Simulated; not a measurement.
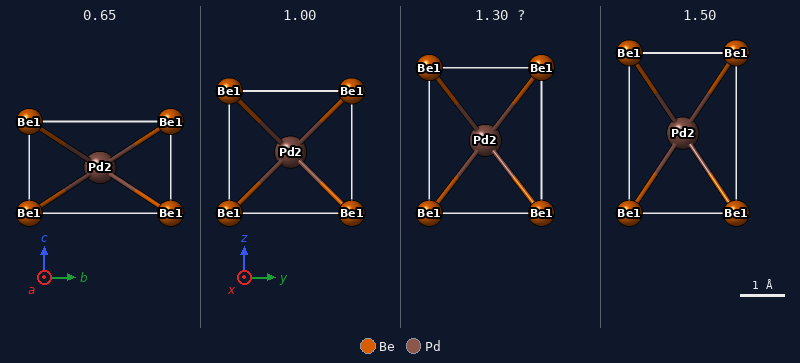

A scan of solid BePd (Pm-3m): the ratio of the cell's length along z to its lengths across, counted as 1 for the reference, is changed at fixed volume (a tetragonal or Bain path), with the atoms kept at their fractional coordinates. x, y and z are the Cartesian axes of the input. Style: ball-and-stick. Shown: the cell of the calculation, along the a axis.

Computed with DFT PBEsol, scalar-relativistic, plane waves, PAW. Settings: plane-wave cutoff 420 eV; k-point mesh 18 × 18 × 18; occupations gaussian; smearing width 0.15 eV; no spin polarisation. Energies (free energies at the smearing named) are counted from the cell as listed in its source, which wasn't relaxed.

| axial ratio over its reference value | ΔE (meV/atom) |
| --- | --- |
| 0.650 | 1443 |
| 0.707 | 830 |
| 0.780 | 362 |
| 0.850 | 126 |
| 0.920 | 23 |
| 0.960 | 3 |
| 1.000 | 0 |
| 1.050 | 0 |
| 1.100 | 9 |
| 1.200 | 60 |
| 1.300 | ? |
| 1.414 | 294 |
| 1.500 | 430 |

Question: Fill in the missing row.

Answer: A straight line between the two neighbours gives 169 meV/atom. A cubic through the four nearest rows (1.100, 1.200, 1.414, 1.500) gives, with Lagrange weights, (−0.1815)(9) + (0.7103)(60) + (0.6922)(294) + (−0.2209)(430) = 150 meV/atom. The calculation gives 150 meV/atom, so the cubic is right to the digits shown and the straight line 19 meV/atom too high, as the curve bends upwards here.

The whole profile:

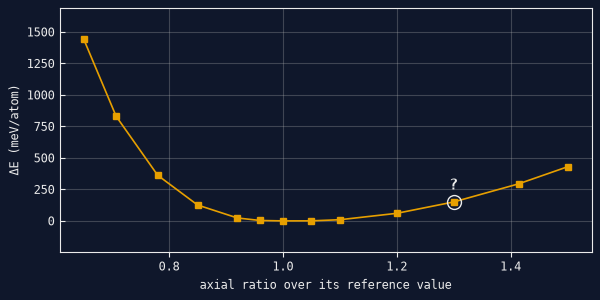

Timing: 13 of the runs behind this (PBEsol single point; inputs of 2 atoms) took 3.6 to 9.6 s of wall time each (median 6.7 s), on one thread of Arm Neoverse V2. Launch command: `dft run input.yaml --threads 1 --pin off --max-ram 2560MiB --backend cpu --events-out ev --progress --plain --runs-dir out`. The hosts were shared, so the times are rough. The program was a development build.
